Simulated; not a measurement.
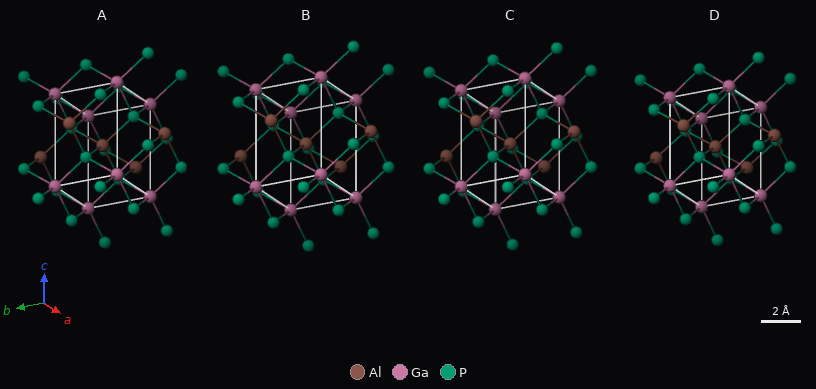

4 geometries from one relaxation of a crystal of AlGaP2 (a generated structure, set up in P-4m2) (coarse preliminary run), in shuffled order. Style: ball-and-stick. Shown: the cell of the calculation, from a free direction.

Case: N → P on all its sites, cell and atoms relaxed.

The calculation used DFT LDA, scalar-relativistic, plane waves, PAW. (plane-wave cutoff 420 eV; k-point mesh 6 × 6 × 4; occupations gaussian; smearing width 0.1 eV; no spin polarisation; cell and atoms relaxed; force threshold 0.05 eV/Å; at most 60 steps)

> Order the frames from highest to lowest energy.

D, A, C, B. They are steps 0, 1, 2, 7, at +604 meV per atom, +144 meV per atom, +22.1 meV per atom relative to the last. The energy falls by 604 meV per atom in 5 accepted moves (7 points after the start). Largest force component: 1.4 eV/Å at the start, 0.00066 eV/Å at the end. The pressure goes from 48.15 to 0.05 GPa. At 2 points the geometry stayed and the basis and grid were re-selected for the new cell (energy shift of 9.5 meV per atom at most each time). The largest moves relative to the cell, 0.058 Å, are those of P atoms. Al and Ga stay in place. The volume changes by +33.7 %, with a = b 3.480 → 3.831 Å (+10.1 %), c 4.898 → 5.403 Å (+10.3 %). Near-neighbour distances that change, for instance: Al–P 2.100 → 2.346 Å, Ga–P 2.156 → 2.342 Å. Among the angles between lasting bonds that change: P–Al–P 111.9° → 109.5°, Al–P–Al 111.9° → 109.5°, Ga–P–Ga 107.6° → 109.8°. The space group stays P-4m2 (No. 115).

Time and hardware: the LDA cell relaxation behind this (4 atoms in its input) took 34 s on one thread of Arm Neoverse V1, with a peak memory of 0.36 GiB. Launch command: `dft run input.yaml --threads 1 --pin off --max-ram 2560MiB --backend cpu --events-out ev --progress --plain --runs-dir out`. The host was shared, and the program was a development build.
